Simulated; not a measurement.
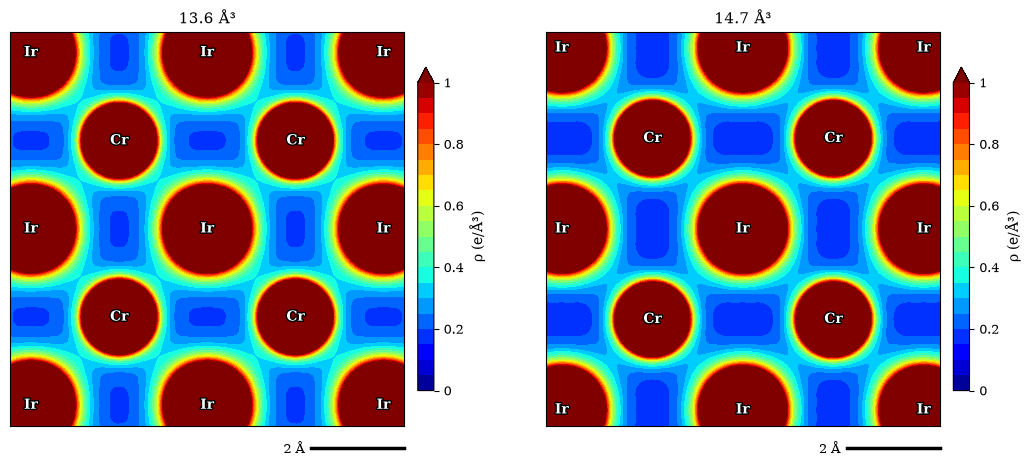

CrIr3. The valence electron density of cells scaled evenly to different volumes (given per atom above each panel), on the (001) plane of each (indices in the axes of the cell below), at one length scale and on one colour scale.

A structure from a database of computed crystals, not necessarily the ambient phase; the program warned that a starting moment wasn't kept; spin-polarised.

All numbers below come from Kohn-Sham DFT of a periodic cell, PBE, built-in PAW.

Core electrons are frozen (PAW), and the valence fields are smoothed inside the atomic spheres.

The largest cell:

```
Ir Cr
1.0
     3.88894    0.00000    0.00000
     0.00000    3.88894    0.00000
     0.00000    0.00000    3.88894
Ir Cr
3 1
Cartesian
  1.9445 0.0000 1.9445
  1.9445 1.9445 0.0000
  0.0000 1.9445 1.9445
  0.0000 0.0000 0.0000
```

| volume (Å³/atom) | Cr–Ir contact in the plane (Å) | ρ at its midpoint (e/Å³) | pressure (GPa) | largest moment (μB) | 
| --- | --- | --- | --- | --- |
| 13.59 | 2.679 | 0.379 | 8.0 | 1.64 | 
| 13.87 | 2.697 | ? | ? | ? | 
| 14.70 | 2.750 | 0.335 | −14.5 | 1.92 | 

### Estimate the missing row, and compare with the calculation.

Over the known rows ln ρ falls by 1.74 per Å of Cr–Ir distance (the line through the two), which gives 0.367 e/Å³ at 2.697 Å; the calculation gives 0.368 e/Å³. For the pressure, a straight line in volume between the neighbouring rows gives 2.3 GPa; the calculation gives 1.3, lower because pressure rises ever faster on compression. For the largest moment, a straight line in volume between the neighbouring rows gives 1.71 μB; the calculation gives 1.70.

Run times: 3 timed runs behind this (PBE single point; inputs of 4 atoms) took 4.4 to 4.7 s of wall time each, on 2 threads of Arm Neoverse V2. Launch command: `dft run input.yaml --threads 2 --pin off --max-ram 5120MiB --backend cpu --events-out ev --progress --plain --runs-dir out`. The hosts were shared, so the times are rough. The program was a development build.
